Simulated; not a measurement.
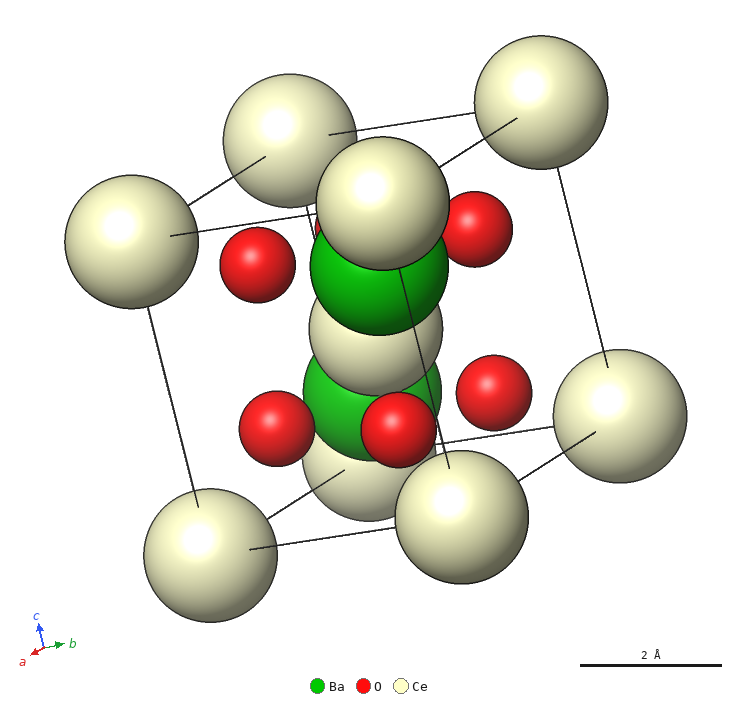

A spheres-only rendering, viewed slightly off an axis. The simulation cell is drawn as a box.

```yaml
crystal:
  lattice:
    - [6.18687, 0.00000, 0.00000]
    - [3.08314, 5.36391, 0.00000]
    - [3.08314, 1.78400, 5.05855]
  atoms:
    - { symbol: Ba, position: [0.25000, 0.25000, 0.25000] }
    - { symbol: Ba, position: [0.75000, 0.75000, 0.75000] }
    - { symbol: O, position: [0.79914, 0.70086, 0.25000] }
    - { symbol: O, position: [0.25000, 0.79914, 0.70086] }
    - { symbol: O, position: [0.70086, 0.25000, 0.79914] }
    - { symbol: O, position: [0.20086, 0.29914, 0.75000] }
    - { symbol: O, position: [0.75000, 0.20086, 0.29914] }
    - { symbol: O, position: [0.29914, 0.75000, 0.20086] }
    - { symbol: Ce, position: [0.00000, 0.00000, 0.00000] }
    - { symbol: Ce, position: [0.50000, 0.50000, 0.50000] }
```

The calculation used an electronic-structure code, DFT, PAW plane waves, r2SCAN, with plane waves to 500 eV, k-point mesh 4×4×4, Fermi-Dirac smearing of 0.1 eV, no spin polarisation (a spin-restricted run, not always the ground state).

Give the Bader charge of each element.

Ba +1.58 e; Ce +2.32 e; O -1.30 e.

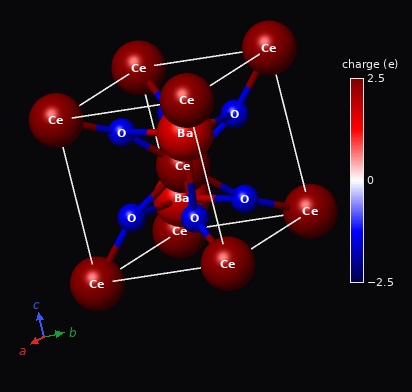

The atoms coloured by those charges.

About the cell: it is a structure as deposited in the Crystallography Open Database, scaled to 96.9 % of the listed volume, and it is unrelaxed. A calculation with the program used it as input.

At this level of theory the cell isn't at rest (compressed, at 4 GPa), so its distances can differ from those at equilibrium, the more so the softer the solid.

Timing: the run behind this (10 atoms in its input) took 2.7 min on one thread (processor not recorded). The program was a development build.
